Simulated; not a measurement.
NbRh: several calculations on one system

**1. Relaxation**

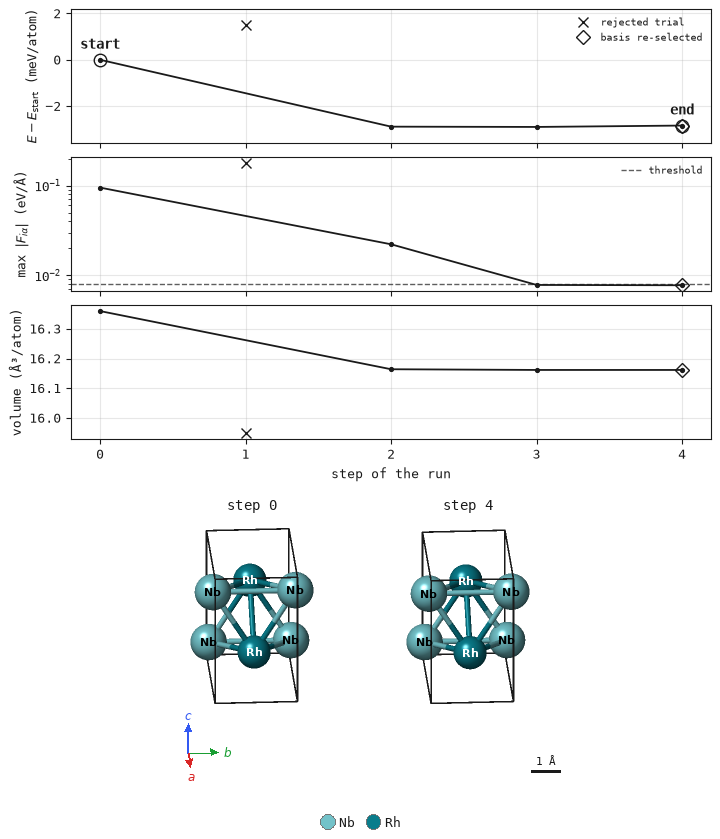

First and last geometry of a relaxation of crystalline NbRh (set up in Pmma), with the history of the run. The picture is a ball-and-stick view of the cell of the calculation, seen from a free direction.

Case: biaxial strain in the a-b plane of +4.5 %; c and atoms relaxed.

Computed with DFT PBEsol, scalar-relativistic, plane waves, PAW.

Input file:
```yaml
crystal:
  lattice:
    - [4.7202666681, 0.0, 0.0]
    - [0.0, 2.9291090248, 0.0]
    - [0.0, 0.0, 4.7329259335]
  atoms:
    - { symbol: Nb, position: [0.25, 0.0, 0.2011599536] }
    - { symbol: Nb, position: [0.75, 0.0, 0.7988400464] }
    - { symbol: Rh, position: [0.25, 0.5, 0.6911405113] }
    - { symbol: Rh, position: [0.75, 0.5, 0.3088594887] }
basis:
  ecutwfc: 420
kpoints:
  mp_grid: { grid: [12, 18, 12] }
hamiltonian:
  xc: pbesol
scf:
  occupations: { method: gaussian, width: 0.1 }
output:
  forces: true
  stress: true
  eigenvalues: true
relax:
  adjacent_minimum: "off"
  f_tol: 0.008
  max_steps: 40
  cell: { stress_tol: 0.015, fix: [a, b, gamma] }
```

Command:
```bash
dft run input.yaml --threads 1 --pin off --max-ram 2560MiB --backend cpu --events-out ev --progress --plain --runs-dir out
```

Q: Read the history and describe the run.

A: It converged. The largest moves relative to the cell, 0.013 Å, are those of Nb1 and Nb2. Nb2 goes along −c. Largest moves by element: Nb 0.013 Å, Rh 0.010 Å. Cell: a unchanged at 4.720 Å, b unchanged at 2.929 Å, c 4.733 → 4.676 Å (−1.2 %). Volume −1.2 %. Among the contacts that change: Nb1–Rh3 2.743 → 2.716 Å, Nb1–Rh3 (another image) 2.823 → 2.802 Å, Nb1–Rh4 2.824 → 2.819 Å. The space group stays Pmma (No. 51). After 2 accepted moves (4 points after the start) the energy has fallen by 2.8 meV per atom. The largest force component goes from 0.095 to 0.0078 eV/Å. Pressure: −12.13 GPa at the start and −9.43 GPa at the end. The line search rejected the trial step at point 1 of the run, counted from 0. At 1 point the geometry stayed and the basis and grid were re-selected for the new cell (energy shift of 0.1 meV per atom at most each time). Cost: 5 min on 1 thread of Arm Neoverse V1 (shared host), peak memory 0.99 GiB.

**2. Relaxation**

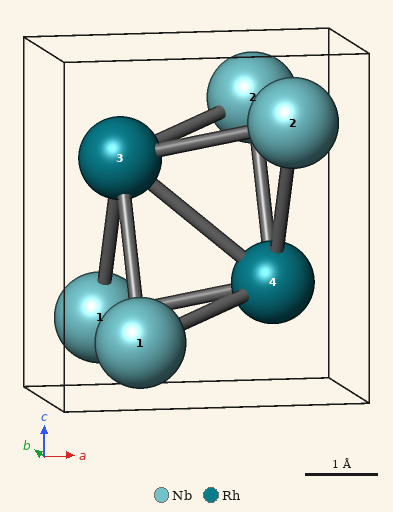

Solid NbRh (set up in Pmma), before the relaxation. A ball-and-stick model of the cell of the calculation, seen slightly off an axis.

Case: biaxial strain in the a-b plane of -3.0 %; c and atoms relaxed.

These are results of DFT PBEsol, scalar-relativistic, plane waves, PAW, not measurements.

Input file:
```yaml
crystal:
  lattice:
    - [4.3814915483, 0.0, 0.0]
    - [0.0, 2.7188858891, 0.0]
    - [0.0, 0.0, 4.9518176776]
  atoms:
    - { symbol: Nb, position: [0.25, 0.0, 0.1917874551] }
    - { symbol: Nb, position: [0.75, 0.0, 0.8082125449] }
    - { symbol: Rh, position: [0.25, 0.5, 0.6837621545] }
    - { symbol: Rh, position: [0.75, 0.5, 0.3162378455] }
basis:
  ecutwfc: 420
kpoints:
  mp_grid: { grid: [12, 18, 12] }
hamiltonian:
  xc: pbesol
scf:
  occupations: { method: gaussian, width: 0.1 }
output:
  forces: true
  stress: true
  eigenvalues: true
relax:
  adjacent_minimum: "off"
  f_tol: 0.008
  max_steps: 40
  cell: { stress_tol: 0.015, fix: [a, b, gamma] }
```

Launched with:
```bash
dft run input.yaml --threads 1 --pin off --max-ram 2560MiB --backend cpu --events-out ev --progress --plain --runs-dir out
```

Q: Predict the outcome.

A: The largest moves relative to the cell, 0.020 Å, are those of Nb1 and Nb2. Nb1 goes along −c. By element the largest moves are Nb 0.020 Å, Rh 0.017 Å. The volume changes by +0.9 %, with a unchanged at 4.381 Å, b unchanged at 2.719 Å, c 4.952 → 4.996 Å (+0.9 %). Among the contacts that change: Nb1–Rh3 2.790 → 2.812 Å, Nb1–Rh3 (another image) 2.859 → 2.877 Å, Nb1–Nb2 2.899 → 2.884 Å, Rh3–Rh4 2.848 → 2.836 Å. The space group stays Pmma (No. 51). Over 4 accepted moves (5 points after the start) the energy falls by 2.6 meV per atom. Largest force component: 0.16 eV/Å at the start, 0.0004 eV/Å at the end. The pressure goes from 12.31 to 9.55 GPa. At 1 point the geometry stayed and the basis and grid were re-selected for the new cell (energy shift of 0.1 meV per atom at most each time).

After the run, drawn alike:

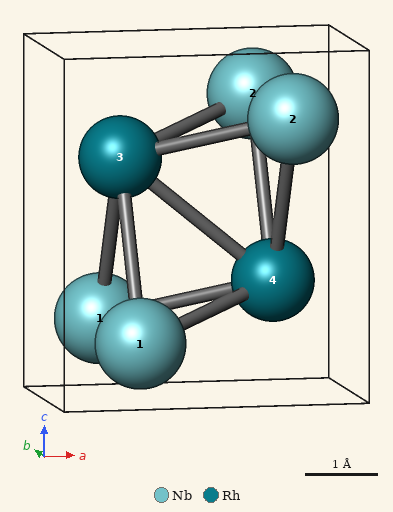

**3. A change**

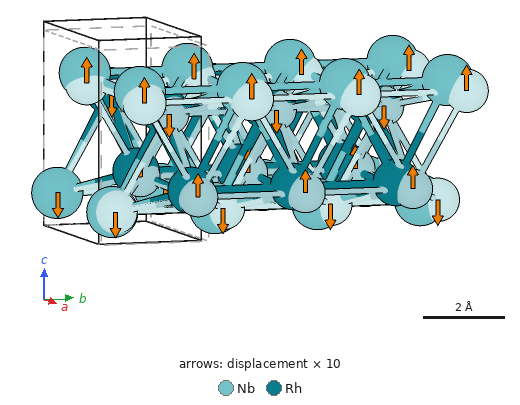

A crystal of NbRh (set up in Pmma), drawn pale, and a changed version of it, drawn solid. The orange arrows show how the atoms are displaced (without the part that the change of the cell carries along), magnified 10 times. The picture is a ball-and-stick view of the cell of the calculation, repeated 2 × 3 × 1 with one cell outlined, seen slightly off an axis.

Theory: DFT PBEsol, scalar-relativistic, plane waves, PAW. (plane-wave cutoff 420 eV; k-point mesh 12 × 18 × 12; occupations gaussian; smearing width 0.1 eV; no spin polarisation)

Q: What was done to the structure, and with what result?

A: Biaxial strain in the a–b plane, −4.5 %, is applied. The c axis and the atoms are relaxed. The volume changes by −4.7 %, with a 4.517 → 4.314 Å (−4.5 %), b 2.803 → 2.677 Å (−4.5 %), c 4.864 → 5.081 Å (+4.5 %). The largest moves relative to the cell, 0.066 Å, are those of Nb atoms. Largest moves by element: Nb 0.066 Å, Rh 0.060 Å. Near-neighbour distances before and after: Nb–Nb 2.803 → 2.677 Å, Rh–Rh 2.803 → 2.677 Å, Nb–Nb 2.950 → 2.841 Å, Rh–Rh 2.898 → 2.794 Å. The space group stays Pmma (No. 51). It costs 90.9 meV per atom. Pressure: 0.1 GPa before, 14.2 GPa after. The principal stresses (compression positive) are 24.5 GPa along b, 17.9 GPa along a, none along the third axis.

**4. Series**

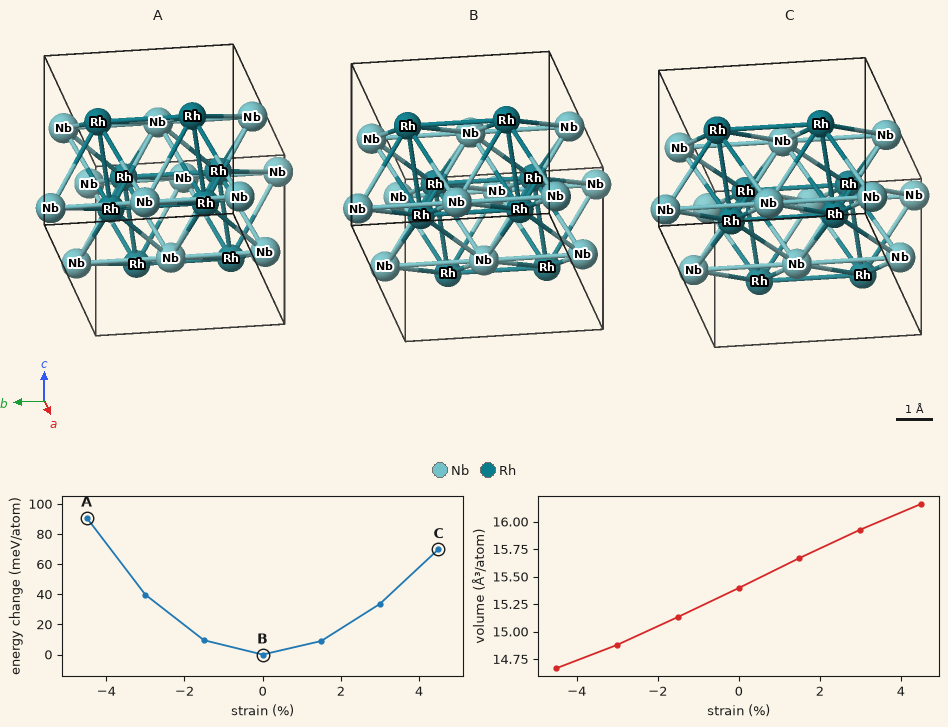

Members of a series of calculations on crystalline NbRh (set up in Pmma), marked on the first curve. Style: ball-and-stick. Shown: the cell of the calculation, repeated to show the pattern, from a free direction.

Level of theory: DFT PBEsol, scalar-relativistic, plane waves, PAW. Settings: plane-wave cutoff 420 eV; k-point mesh 12 × 18 × 12; occupations gaussian; smearing width 0.1 eV; no spin polarisation.

> Which kind of strain is it, and how does the structure respond?

Biaxial strain in the a–b plane, c and atoms relaxed. A (strain −4.5 %): energy change 90.9 meV/atom, volume 14.67 Å³ per atom. B (strain 0.0 %): energy change 0.0 meV/atom, volume 15.40 Å³ per atom. C (strain 4.5 %): energy change 69.9 meV/atom, volume 16.16 Å³ per atom. The rest compares A with C. The drawn cell changes as follows: a 8.627 → 9.441 Å (+9.4 %), b 5.354 → 5.858 Å (+9.4 %), c 5.081 → 4.676 Å (−8.0 %); the volume changes by +10.2 %. Near-neighbour distances before and after: Rh–Rh 2.677 → 2.929 Å, Nb–Nb 2.677 → 2.929 Å, Nb–Nb 2.841 → 3.035 Å.
